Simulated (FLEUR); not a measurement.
```
Ta As
1.0
     3.44363    0.00000    0.00000
     0.00000    3.44363    0.00000
     0.00000    0.00000   11.73588
Ta As
4 4
Direct
  0.00000 0.00000 0.24997
  0.50000 0.50000 0.74997
  0.50000 0.00000 0.99997
  0.00000 0.50000 0.49997
  0.00000 0.00000 0.83263
  0.50000 0.50000 0.33263
  0.00000 0.50000 0.08263
  0.50000 0.00000 0.58263
```

Space group I4₁md; a cell that goes back to a database of computed crystals (as listed there, or changed since), not necessarily the ambient phase.

Computed with Kohn-Sham DFT of a periodic cell, PBEsol, all-electron in FLEUR.

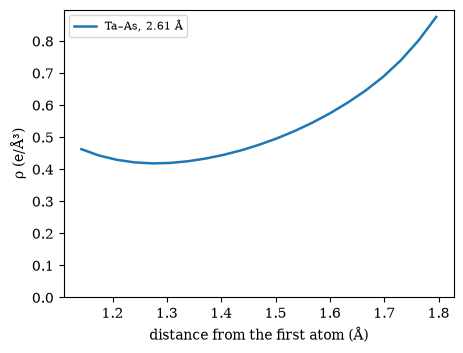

TaAs. Electron density along straight lines between neighbouring atoms. The curves leave out the atomic cores.

The calculation treats all electrons.

**What can be read from the curves?**

Ta–As (2.61 Å): the density is about 0.42 e/Å³ at the midpoint.
